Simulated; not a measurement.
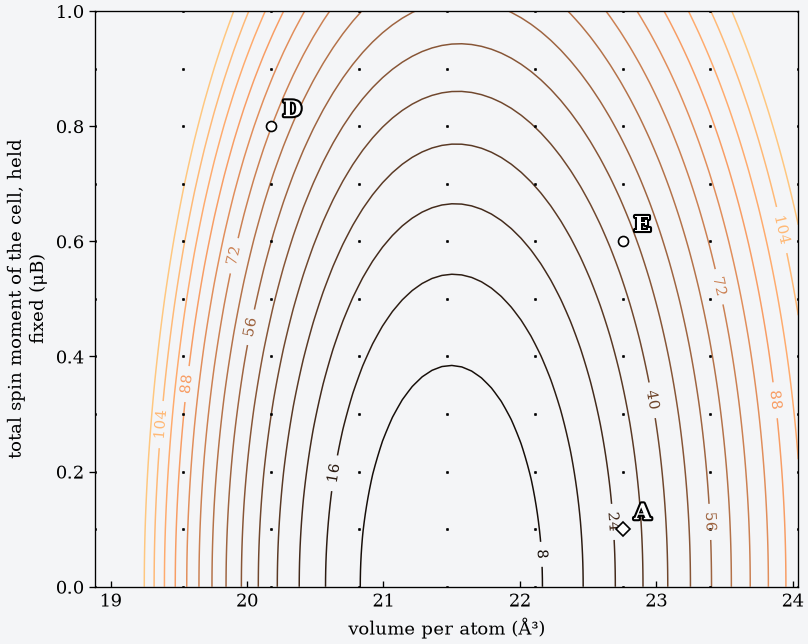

SbPt (P6_3/mmc, No. 194; 4 atoms in the cell). The energy is mapped over volume and a fixed ferromagnetic moment. The first coordinate is: volume per atom; the second: total spin moment of the cell, held fixed. Nothing is relaxed (shape and fractional coordinates fixed). The grid has 9 × 11 points. Points are written as (first, second). All energies are given in meV/atom relative to the lowest grid point. The moment is held fixed and parallel; antiferromagnetic orders weren't tried. Level of theory: DFT PBE, scalar-relativistic, plane waves, PAW. Settings: cutoff 420 eV, k-mesh 12×12×8 in the order of the run's cell vectors, gaussian smearing 0.15 eV.

In the figure: contour lines labelled in meV/atom (none above 112), dots at the grid points, lettered points. Between grid points the surface is interpolated.

Q: Rank the lettered points by energy, lowest first.

A: A (26 meV/atom), E (44 meV/atom), D (72 meV/atom).

Q: What kind of point is each of A, D, E: minimum, saddle, maximum or slope?

A: A: on a slope; D: on a slope; E: on a slope. (In these two coordinates alone; a stationary point may lie a little off the grid point.)

Timing: the run behind this (4 atoms in its input) took 16 min (wall time) on 4 threads of Arm Neoverse V2. The command was `dft run input.yaml --threads 4 --pin off --max-ram 8192MiB --backend cpu --events-out ev --progress --plain --runs-dir out`. The host was shared, so the time is rough. The program was a development build.
